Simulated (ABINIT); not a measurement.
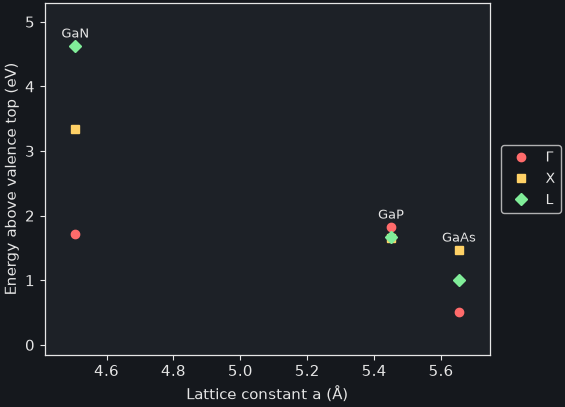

Lowest conduction level at each named k point, counted from the valence-band top at Γ, for three zincblende crystals against the lattice constant, each in its database cell. All by ABINIT with PBE, without spin-orbit coupling, no moments; potentials: JTH PAW PBE v2.0.

How does the value at Γ change from N to As?

Answer. GaN 1.71, GaP 1.82 and GaAs 0.51 eV: it doesn't move in one direction down the group.

With the valence top at Γ, which of these have their lowest conduction level there too?

Answer. GaN and GaAs (direct among these points); GaP has it at X or L.

```csv
compound,a (Å),k mesh,Γ (eV),X (eV),L (eV)
GaN,4.507,10×10×10,1.71,3.34,4.63
GaP,5.451,8×8×8,1.82,1.65,1.67
GaAs,5.654,8×8×8,0.51,1.47,1.00
```

LDA, GGA and most meta-GGA functionals understate gaps. The usual form of GaN is wurtzite. GaP: measured GaP has its conduction bottom near X; the order of its valleys hangs on the functional and the volume. GaAs: spin-orbit coupling is left out, which matters for As. The cells aren't all at rest for this functional, so they lie at different pressures.

Run times: 3 timed runs behind this (PBE single point; inputs of 2 atoms) needed 12 to 22 s of wall time each, on one thread of Arm Neoverse V1 or Arm Neoverse V2. Launch command: `abinit run.abi > log 2>&1`. The hosts were shared with other jobs, which can slow a run.
